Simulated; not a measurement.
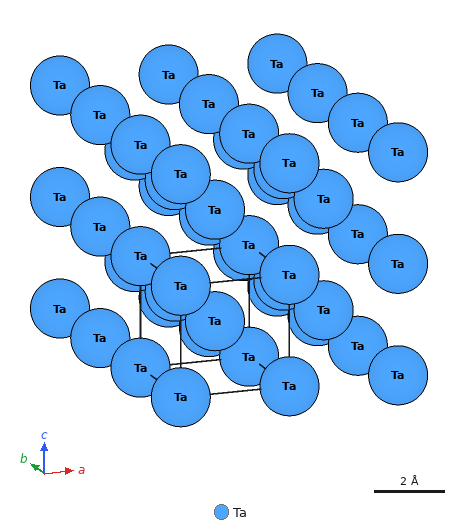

Reference structure: solid Ta (set up in Im-3m). A spheres-only model of the conventional cell (2 times the calculation's cell), repeated 2 × 3 × 2 with one cell outlined, seen slightly off an axis. Lengths and directions refer to the drawn axes.

Theory: DFT PBE, scalar-relativistic, plane waves, PAW. Set-up: plane-wave cutoff 420 eV; k-point mesh 18 × 18 × 18; occupations gaussian; smearing width 0.1 eV; no spin polarisation.

Change: All lengths are scaled by +2.0 % (volume +6.0 %), the atoms keeping their fractional coordinates. No relaxation follows.

What is the effect?

Some distances before and after: Ta–Ta 2.874 → 2.931 Å. The space group stays Im-3m (No. 229). Energy change: +36.6 meV per atom. The pressure goes from 0.0 to −10.1 GPa. All forces vanish by symmetry.

Drawn alike, the variant:

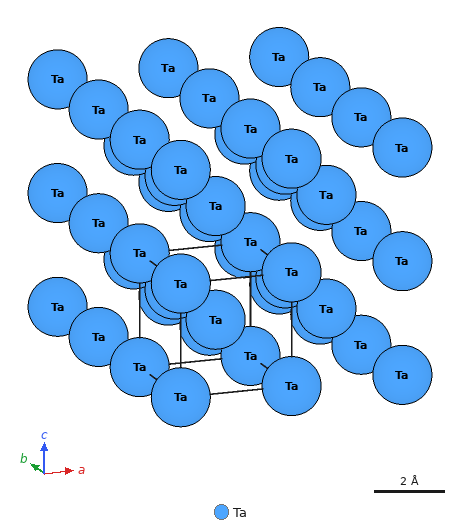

Wall time of the runs: PBE single point, 1.1 s on one thread of Intel Xeon 6975P-C (Granite Rapids); PBE cell relaxation, 12 s on one thread of Arm Neoverse V1. This isn't a like-for-like benchmark. The hosts were shared, and the program was a development build.
